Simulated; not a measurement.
# YSi2Ru2: what the fields show

Input file:

```
crystal:
  lattice:
    - [-2.0819537698, 2.0819537698, 4.768948387]
    - [2.0819537698, -2.0819537698, 4.768948387]
    - [2.0819537698, 2.0819537698, -4.768948387]
  atoms:
    - { symbol: "Y", position: [0.0, 0.0, 0.0] }
    - { symbol: Si, position: [0.3671064069, 0.3671064069, 0.0] }
    - { symbol: Si, position: [0.6328935931, 0.6328935931, 0.0] }
    - { symbol: Ru, position: [0.75, 0.25, 0.5] }
    - { symbol: Ru, position: [0.25, 0.75, 0.5] }
basis:
  ecutwfc: 500
kpoints:
  mp_grid: { grid: [12, 12, 12] }
hamiltonian:
  xc: r2scan
scf:
  occupations: { method: gaussian, width: 0.1 }
output:
  forces: true
  stress: true
  eigenvalues: true
  write_density: true
  write_potential: true
  elf: true
  volumetric_format: npy
relax:
  adjacent_minimum: "off"
  f_tol: 0.005
  max_steps: 80
  cell: { stress_tol: 0.05 }
```

Launched as:

```sh
dft run input.yaml --threads 1 --pin off --max-ram 2560MiB --backend cpu --events-out ev --progress --plain --runs-dir out
```

Below, planes, directions and counts refer to the conventional cell (a = 4.17 Å, b = 4.17 Å, c = 9.54 Å, α = 90.00°, β = 90.00°, γ = 90.00°).

Space group I4/mmm; computed without spin polarisation.

Theory: DFT r2SCAN, scalar-relativistic, plane waves, PAW.

Core electrons are frozen (PAW), and the valence fields are smoothed inside the atomic spheres.

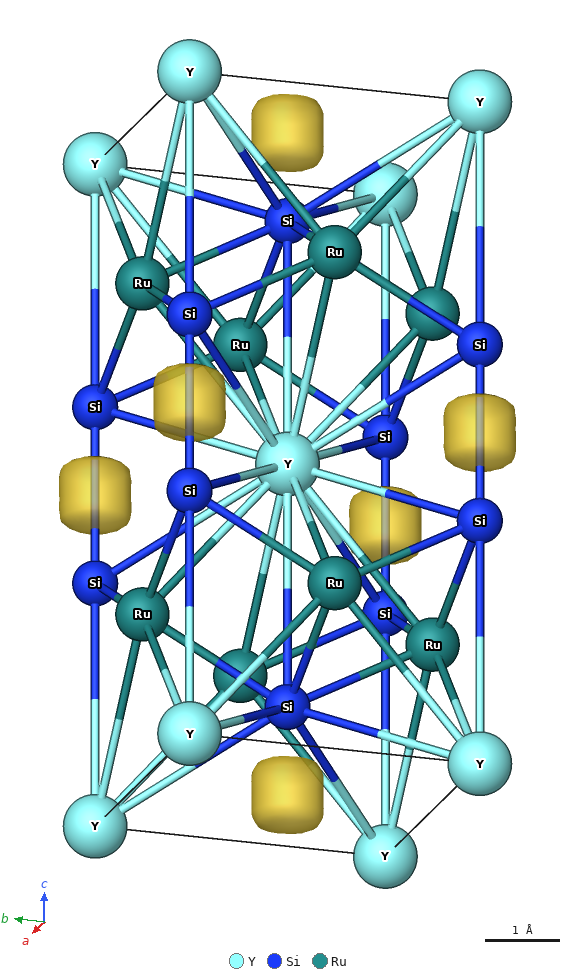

Figure 1. Isosurface of the electron localisation function at 0.75 (yellow), seen at an oblique angle. Core shells and regions of very low density are left out. Sticks mark near contacts.

Question: Describe the localisation domains.

Answer: The ELF exceeds this value in two regions between bonded Si–Si atoms, counted in one cell of 10 atoms. Any copies at cell faces, edges or corners count once. Profiles from the grid: Si–Ru (2.36 Å): the ELF peaks at about 0.65 in the valence shell of Si, 0.9 Å from its nucleus, and is about 0.45 at the midpoint. Si–Si (2.54 Å): the ELF peaks at about 0.85 between the atoms.

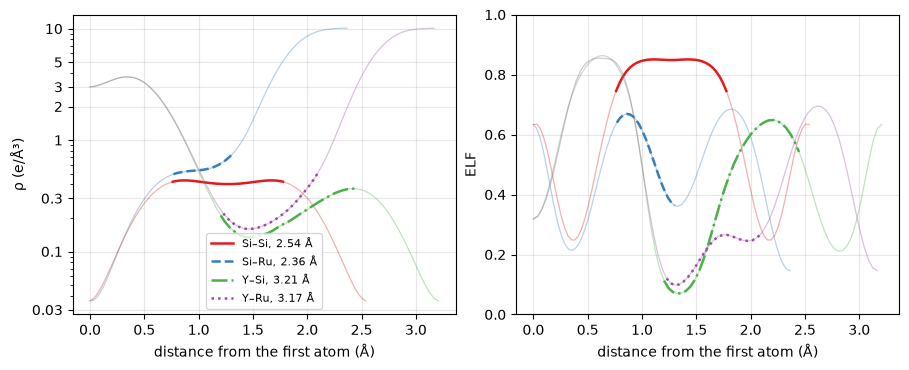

Figure 2. Valence charge density (pseudo) and ELF along straight lines between neighbouring atoms. Thin, pale parts lie inside the atomic spheres.

Question: What can be read from the curves?

Answer: Si–Si (2.54 Å): ρ at the midpoint is about 0.4 e/Å³; the ELF peaks at about 0.85 between the atoms.
Si–Ru (2.36 Å): ρ at the midpoint is about 0.6 e/Å³; the ELF peaks at about 0.65 in the valence shell of Si, 0.9 Å from its nucleus, and is about 0.45 at the midpoint.
Y–Si (3.21 Å): the density is about 0.14 e/Å³ at the midpoint; the ELF peaks at about 0.65 in the valence shell of Si, 1.0 Å from its nucleus, and drops to about 0.05 between the two atoms.
Y–Ru (3.17 Å): ρ is about 0.17 e/Å³ halfway; the ELF is about 0.20 at the midpoint: no shared electron pair shows on this line.

Question: Metal or insulator at this level of theory?

Answer: It has no gap at the Fermi level at this level of theory.

A run of the r2SCAN cell relaxation behind this (5 atoms in its input) took 3.8 min of wall time on one thread of Arm Neoverse V1, with a peak memory of 1.1 GiB. The host was shared, and the program was a development build.
